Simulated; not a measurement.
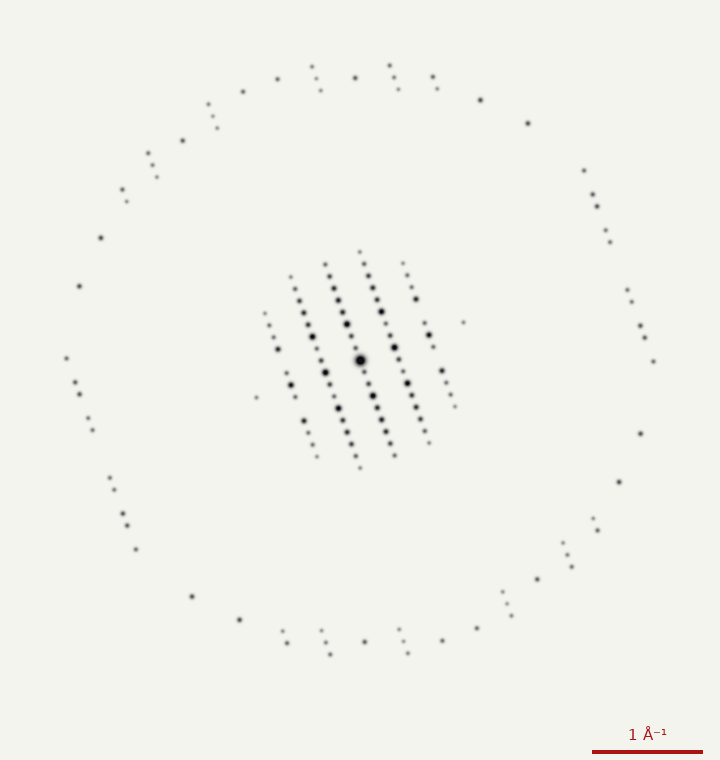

Wide-angle electron diffraction pattern, simulated kinematically at 60 kV (λ = 0.0487 Å, B = 0.2 Å², logarithmic intensity scale). The centre holds the zero-order Laue zone; the ring outside it is the first higher-order Laue zone that is excited.

Measure the ring and find the spacing of the reciprocal-lattice layers along the beam.

The ring radius is about 2.6 Å⁻¹, so H ≈ λG²/2 is about 0.17 Å⁻¹, and 1/H, about 6 Å, is the shortest lattice translation along the beam.

The crystal is EuSnP, space group P4/nmm (No. 129), a = 4.223 Å, c = 8.631 Å, seen along [110]. Structure: the input geometry of an electronic-structure calculation (not necessarily at equilibrium).

What symmetry do the zero layer and the whole pattern have?

Zero layer: 2mm. With the outer ring, and with Friedel's law holding in this kinematic picture: 2mm.

The calculation behind this (6 atoms in its input) needed 12 s on 2 threads (processor not recorded). The program was a development build.
